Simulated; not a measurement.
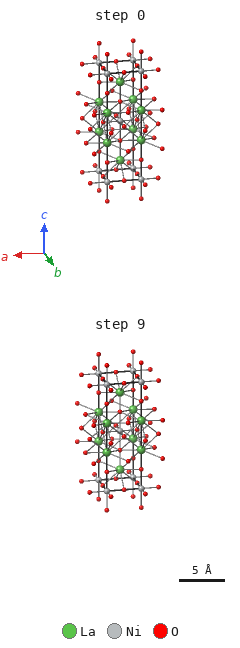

The structure of solid La$_{2}$NiO$_{4}$ (set up in I4/mmm) before (top) and after (bottom) a relaxation, at one scale.

Style: ball-and-stick. Shown: the conventional cell (2 times the calculation's cell), from a free direction. Lengths and directions refer to the drawn axes.

The calculation used DFT PBE+U, scalar-relativistic, plane waves, PAW. Settings: plane-wave cutoff 420 eV; k-point mesh 12 × 12 × 12; occupations gaussian; smearing width 0.05 eV; U Ni 6.2 eV; collinear spin; cell and atoms relaxed; force threshold 0.005 eV/Å; at most 80 steps.

Summarise the run.

After 6 accepted moves (9 points after the start) the energy has fallen by 31.8 meV per cell of the calculation. Largest force component: 0.24 eV/Å at the start, 0.0014 eV/Å at the end. Pressure: 1.46 GPa at the start and 0.00 GPa at the end. The line search rejected the trial step at point 1 of the run, counted from 0. At 2 points the geometry stayed and the basis and grid were re-selected for the new cell (energy shift of 4.8 meV per cell of the calculation at most each time). The largest moves relative to the cell, 0.011 Å, are those of La atoms. O and Ni stay in place. The drawn cell changes as follows: a = b 3.889 → 3.942 Å (+1.4 %), c 12.725 → 12.528 Å (−1.5 %); the volume changes by +1.2 %. Near-neighbour distances that change, for instance: La–La 3.499 → 3.422 Å, La–O 2.802 → 2.839 Å, Ni–O 2.287 → 2.251 Å, Ni–O 1.944 → 1.971 Å. Among the angles between lasting bonds that change: La–O–La 84.0° → 81.9°, La–O–La 96.0° → 98.1°. The space group stays I4/mmm (No. 139). The run took 2.7 min on 8 threads of Arm Neoverse V1, on a shared host, peak memory 1.8 GiB.
